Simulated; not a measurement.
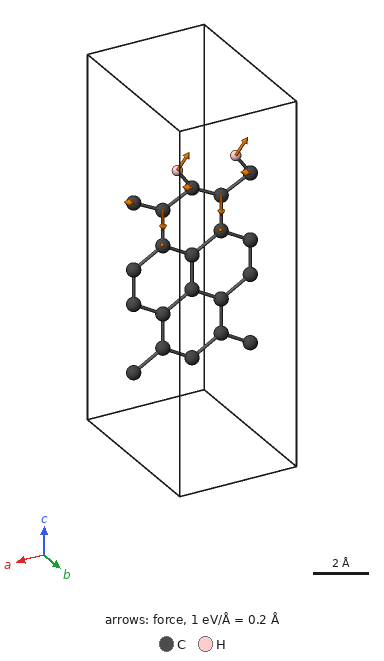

Starting geometry of a slab of composition HC₈ (cut from the P6/mmm phase) with the computed forces as orange arrows. The picture is a ball-and-stick view of the 2 repeat of the cell, with the vacuum cut short, seen from a free direction.

Case: H put at a bridge C-C site. The slab is the (1 0 0) face of C with H on it. 4 atoms are held fixed.

Computed with DFT PBEsol, scalar-relativistic, plane waves, PAW. Settings: plane-wave cutoff 420 eV; k-point mesh 12 × 4 × 1; occupations gaussian; smearing width 0.1 eV; no spin polarisation; dipole correction; atoms relaxed in a fixed cell; force threshold 0.03 eV/Å; at most 70 steps.

**Is this structure relaxed? If not, where do the atoms go?**

It isn't relaxed: the largest force vector, on a C atom, is 4.42 eV/Å. The final displacements follow the starting forces only in part (cosine between the two patterns 0.59). The atom that moves furthest is the H atom (0.66 Å). Largest moves by element: H 0.66 Å, C 0.03 Å. The cell doesn't change. Among the contacts that change: C–C 1.472 → 1.440 Å, C–C 1.376 → 1.404 Å, C–H 1.073 → 1.096 Å, C–C 1.412 → 1.417 Å. Bond angles that change, for instance: C–C–H 81.8° → 118.8°, C–C–H 151.6° → 119.0°, C–C–C 126.6° → 122.2°. Over 4 accepted moves (5 points after the start) the energy falls by 1.360 eV per cell of the calculation. The largest force component left free by the constraints goes from 4.4 to 0.029 eV/Å. 1 step only repeated the SCF at the same geometry.

Limits of the set-up: the periodic images lie only 2.5 Å apart, so the values are limited by the cell's size.

The PBEsol relaxation behind this (9 atoms in its input) took 2.9 min on one thread of Intel Xeon Platinum 8488C (Sapphire Rapids), with a peak memory of 0.73 GiB. Launch command: `dft run input.yaml --threads 1 --pin off --max-ram 2560MiB --backend cpu --events-out ev --progress --plain --runs-dir out`. The host was shared, and the program was a development build.
